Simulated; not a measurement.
Geometry relaxation of Mg17BO36 (part 5 of 5)

Continued. System: Mg17BO36 (defect cell, 54 atoms in the cell). Method: DFT PBE, scalar-relativistic, plane waves, PAW, spin-polarised; cutoff 420 eV, 2×2×2 k-mesh, Gaussian smearing of 0.05 eV, collinear spins. The structure derives from a Materials Project entry. The run did not end well.

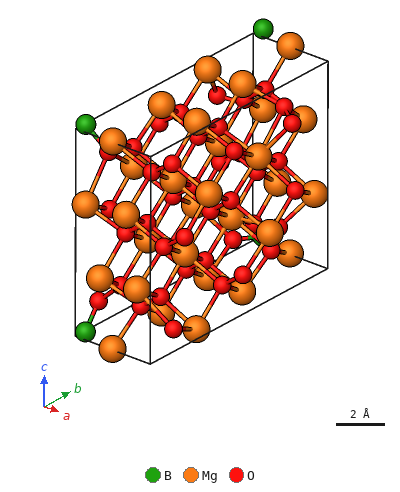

Fig. 1: The geometry at step 30 of the log (ball-and-stick view of the cell of the calculation, seen slightly off an axis).

### Trajectory as extended XYZ, continued
```
54
Lattice="0.0000 -3.7060 6.9880 4.8143 6.4856 3.4940 -4.8143 6.4856 3.4940" Properties=species:S:1:pos:R:3:forces:R:3 step=30 energy=-53283.53227
B     0.0161   -0.0084    0.7043   -0.0284   0.0243   0.0030
Mg   -0.0213   -1.7997    3.4826   -0.0090  -0.0162   0.0156
Mg   -1.6341    0.7886    3.5605   -0.0030   0.0098  -0.0013
Mg   -1.6496   -0.9012    6.9676   -0.0148  -0.0056  -0.0046
Mg   -3.2128    1.9372    6.9917   -0.0007   0.0017   0.0003
Mg   -3.2256    3.6318    3.3756   -0.0061  -0.0054   0.0028
Mg    1.6229    0.9664    3.5862    0.0046   0.0012   0.0085
Mg    1.6242   -0.9818    6.9512    0.0125  -0.0011   0.0087
Mg   -0.0055    1.8544    7.0296    0.0071   0.0042   0.0005
Mg    0.0027    3.7078    3.5470    0.0069   0.0027  -0.0014
Mg   -1.6128    6.5107    3.4364    0.0013   0.0069   0.0056
Mg   -1.5637    4.6458    7.0065    0.0001   0.0065  -0.0034
Mg    3.1880    1.8460    6.9273    0.0070   0.0054   0.0021
Mg    3.3192    3.8058    3.3934   -0.0017  -0.0058  -0.0008
Mg    1.7005    6.4722    3.4627   -0.0072   0.0152  -0.0092
Mg    1.6103    4.6576    7.0037   -0.0100  -0.0019  -0.0044
Mg   -0.0059    7.4190    7.0066   -0.0033  -0.0013  -0.0127
Mg    0.0085    5.5697   10.6199   -0.0026   0.0011   0.0107
O     0.0448    0.0298    4.6111   -0.0019  -0.0074   0.0063
O     0.0210    1.4563    0.9933   -0.0010  -0.0188  -0.0006
O    -1.6170    0.9164    8.0407    0.0005  -0.0056   0.0038
O    -1.6109    2.7709    4.4885   -0.0012  -0.0050   0.0080
O    -3.5199    5.7610    4.4531    0.0366  -0.0032   0.0280
O    -3.1695    3.7948    7.9470   -0.0027  -0.0061   0.0077
O     1.5949    0.8766    8.0192    0.0066   0.0090  -0.0040
O     1.6422    2.8446    4.5060    0.0037   0.0024   0.0069
O     0.0030    5.5731    4.5106   -0.0011   0.0025   0.0004
O     0.0112    3.6943    8.0193   -0.0097   0.0025   0.0017
O    -1.6019    6.4908    8.0150    0.0175   0.0017   0.0042
O    -1.6549    8.2843    4.5251    0.0135   0.0020  -0.0100
O     3.7861    5.8581    3.7178   -0.0093  -0.0209  -0.0095
O     3.3403    3.6555    8.0013   -0.0794   0.0576   0.1471
O     1.5275    6.5145    8.1000   -0.0029   0.0037   0.0119
O     1.6801    8.2563    4.5118    0.0016  -0.0102  -0.0017
O    -0.0137    7.7641   11.5187    0.0002  -0.0309   0.0231
O     0.0056    9.3117    7.9649   -0.0023  -0.0026   0.0025
O     0.0068   -0.0127    6.0982   -0.0074   0.0003  -0.0008
O    -0.0157    1.7282    2.4940    0.0042   0.0056  -0.0062
O    -1.6136    0.9126    9.5347   -0.0047   0.0055  -0.0059
O    -1.5859    2.7980    5.9819    0.0002   0.0023  -0.0097
O    -3.2693    5.6429    5.9514   -0.0029  -0.0022  -0.0273
O    -3.1537    3.7405    9.4212   -0.0041   0.0034   0.0007
O     1.5836    0.8917    9.5125    0.0087  -0.0014   0.0073
O     1.5661    2.7615    5.9956    0.0144   0.0033   0.0050
O    -0.0177    5.5703    6.0017    0.0048   0.0053   0.0049
O    -0.0174    3.7026    9.5094    0.0159   0.0021  -0.0004
O    -1.6128    6.4685    9.5059   -0.0077   0.0063   0.0016
O    -1.6430    8.3054    6.0119    0.0040   0.0087   0.0011
O     3.1797    5.4886    6.1668   -0.0012   0.0005  -0.0105
O     2.7132    4.0645    9.1825    0.0812  -0.0708  -0.1400
O     1.5512    6.5690    9.5843    0.0001  -0.0093  -0.0213
O     1.6624    8.2307    5.9948   -0.0113   0.0041  -0.0047
O     0.0644    6.6577   12.4756   -0.0104   0.0216  -0.0230
O     0.0054    9.3168    9.4528   -0.0053   0.0025  -0.0167
```

### Outcome

- outcome: not converged
- hardware: 4 threads of Intel Xeon (Sapphire Rapids), 32 GiB of memory available, shared host
- wall time: 20 min (CPU time 77 min)
- peak memory: 3.6 GiB

### What went wrong

The run did not converge: “geometry relaxation did not converge after 30 steps: max|allowed force component| = 1.47e-1 eV/Å (threshold 5.0e-2). Raise `relax.max_steps` over both its present limit and 30, loosen `relax.f_tol`, or start from a geometry closer to equilibrium …” Its last values aren't those of a finished run. The program warns: a screening estimate came out negative during mixing; starting moments were lost or changed.
